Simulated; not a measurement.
Consider GaSe.

Input file:

```
crystal:
  lattice:
    - [1.8779585791, 1.0842398912, 8.0298776793]
    - [-1.8779585791, 1.0842398912, 8.0298776793]
    - [0.0, -2.1684797823, 8.0298776793]
  atoms:
    - { symbol: Ga, position: [0.9493487665, 0.9493487665, 0.9493487665] }
    - { symbol: Ga, position: [0.0502954173, 0.0502954173, 0.0502954173] }
    - { symbol: Se, position: [0.2346833857, 0.2346833857, 0.2346833857] }
    - { symbol: Se, position: [0.4316724304, 0.4316724304, 0.4316724304] }
kpoints:
  mp_grid: { grid: [8, 8, 8] }
  band_path:
    path:
      - [0.0, 0.0, 0.0]
      - [-0.5, -0.5, -0.5]
      - [-0.5, -0.1788212939, -0.8211787061]
      - [-0.1788212939, 0.1788212939, -0.5]
      - [0.0, 0.0, -0.5]
      - [0.0, 0.339410647, -0.339410647]
      - [-0.339410647, 0.0, -0.660589353]
      - [-0.5, 0.0, -0.5]
    npoints: 1
hamiltonian:
  xc: pbe
scf:
  occupations: { method: fermi_dirac, width: 0.02 }
  n_extra_bands: 10
magnetization:
  noncollinear: true
  spin_orbit: true
output:
  forces: true
  stress: true
  eigenvalues: true
  write_density: true
  write_potential: true
  elf: true
  volumetric_format: npy
```

Run with:

```sh
dft run input.yaml --threads 4 --pin off --max-ram 7372MiB --backend cpu --events-out ev --progress --plain --runs-dir out
```

Below, planes, directions and counts refer to the conventional cell (a = 3.76 Å, b = 3.76 Å, c = 24.09 Å, α = 90.00°, β = 90.00°, γ = 120.00°).

Space group R3m; a structure from a database of computed crystals, not necessarily the ambient phase; started from the database structure prototype, which need not be the ambient phase; computed pressure about 3 GPa in this cell.

Computed with DFT, PBE with spin-orbit coupling, plane waves, PAW.

> What will maps of the valence pseudo-density and electron localisation function show?

Ga–Ga (2.43 Å): ρ is about 0.45 e/Å³ halfway; the ELF peaks at about 0.70 between the atoms.

> Metal or insulator at this level of theory?

It is gapped, with a Kohn–Sham gap of 0.93 eV on the k-point mesh (the band edges may lie off the mesh, which would make the gap smaller).

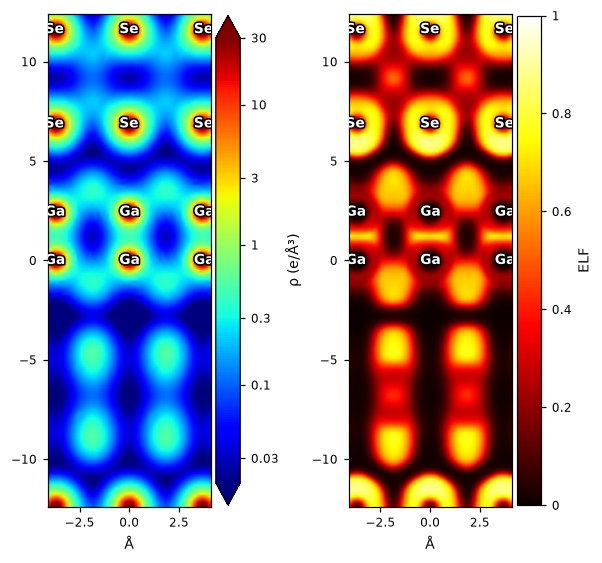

Computed valence pseudo-density and electron localisation function on the (010) plane of the conventional cell, in this order. 

The density is the valence pseudo-density of a PAW calculation; it isn't the true density close to the nuclei.

Time and hardware: the run behind this (4 atoms in its input) took 47 s (wall time) on 4 threads of Arm Neoverse V2, with a peak memory of 1.3 GiB. The host was shared, so the time is rough. The program was a development build.
